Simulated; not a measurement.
ZnSe

```yaml
crystal:
  lattice:
    - [5.73176, 0.00000, 0.00000]
    - [0.00000, 0.00000, -5.73176]
    - [0.00000, 5.73176, 0.00000]
  atoms:
    - { symbol: Zn, position: [0.50000, 0.50000, 0.00000] }
    - { symbol: Zn, position: [0.00000, 0.50000, 0.50000] }
    - { symbol: Zn, position: [0.00000, 0.00000, 0.00000] }
    - { symbol: Zn, position: [0.50000, 0.00000, 0.50000] }
    - { symbol: Se, position: [0.75000, 0.75000, 0.25000] }
    - { symbol: Se, position: [0.25000, 0.75000, 0.75000] }
    - { symbol: Se, position: [0.25000, 0.25000, 0.25000] }
    - { symbol: Se, position: [0.75000, 0.25000, 0.75000] }
```

Space group F-43m; a cell that goes back to a database of computed crystals (as listed there, or changed since), not necessarily the ambient phase.

Level of theory: DFT PBE, scalar-relativistic, plane waves, PAW.

Predict the valence pseudo-density and electron localisation function between the atoms.

Answer. Zn–Se (2.48 Å): the density is about 0.44 e/Å³ at the midpoint; the ELF is about 0.60 at the midpoint.

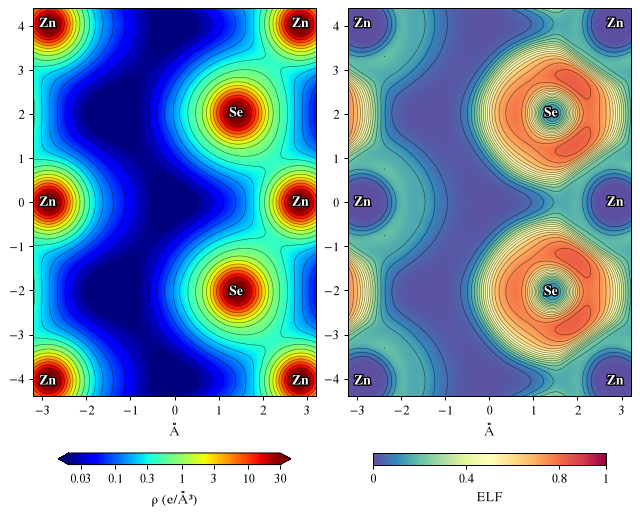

Computed valence pseudo-density and electron localisation function on the (101) plane of the conventional cell, in this order. 

Time and hardware: the PBE cell relaxation behind this (2 atoms in its input) took 2 s (wall time) on 8 threads of Arm Neoverse V2, with a peak memory of 0.41 GiB. Command: `dft run input.yaml --threads 8 --pin off --max-ram 16384MiB --backend cpu --events-out ev --progress --plain --runs-dir out`. The host was shared with other jobs. The program was a development build.
